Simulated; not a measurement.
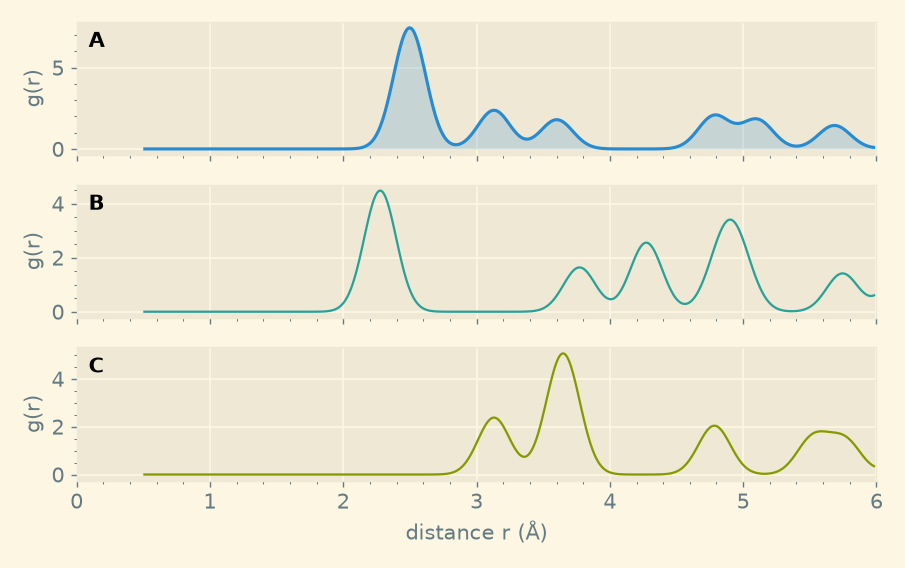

Element-resolved g(r), computed from the atomic positions of AlClO, each distance broadened by a Gaussian of σ = 0.12 Å. It is based on a calculation's input that goes back to an entry of the Crystallography Open Database (an earlier step may have relaxed or displaced it).

```
CELL_PARAMETERS angstrom
3.14256 0.00000 0.00000
0.00000 3.61078 0.00000
0.00000 0.00000 7.78405
ATOMIC_POSITIONS crystal
Al 0.00000 0.50000 0.10561
Al 0.50000 0.00000 0.89439
Cl 0.50000 0.50000 0.32043
Cl 0.00000 0.00000 0.67957
O 0.50000 0.50000 0.95041
O 0.00000 0.00000 0.04959
```

Q: The panels are unlabelled. Name the pair for each.

A: panel A is O–O (first distance 2.51 Å); panel B is Al–Cl (first distance 2.29 Å); panel C is Cl–Cl (first distance 3.14 Å).

Q: Give the first two coordination shells of each pair (distances closer than 0.12 Å counted as one shell; neighbours averaged over all atoms of the first element).

A:
```csv
pair,first shell (Å),neighbours in it,second shell (Å),neighbours in the second
O–O,2.51,4 O per O,3.14,2
Al–Cl,2.29,2 Cl per Al,3.78,2
Cl–Cl,3.14,2 Cl per Cl,3.61–3.68,6
```

Cost: the r2SCAN single point behind this (6 atoms in its input) took 5.3 s of wall time on 4 threads of Arm Neoverse N1, with a peak memory of 0.56 GiB. Launch command: `dft run input.yaml --threads 4 --pin off --max-ram 4608MiB --backend cpu --events-out ev --progress --plain --runs-dir out`. The host was shared with other jobs. The program was a development build.
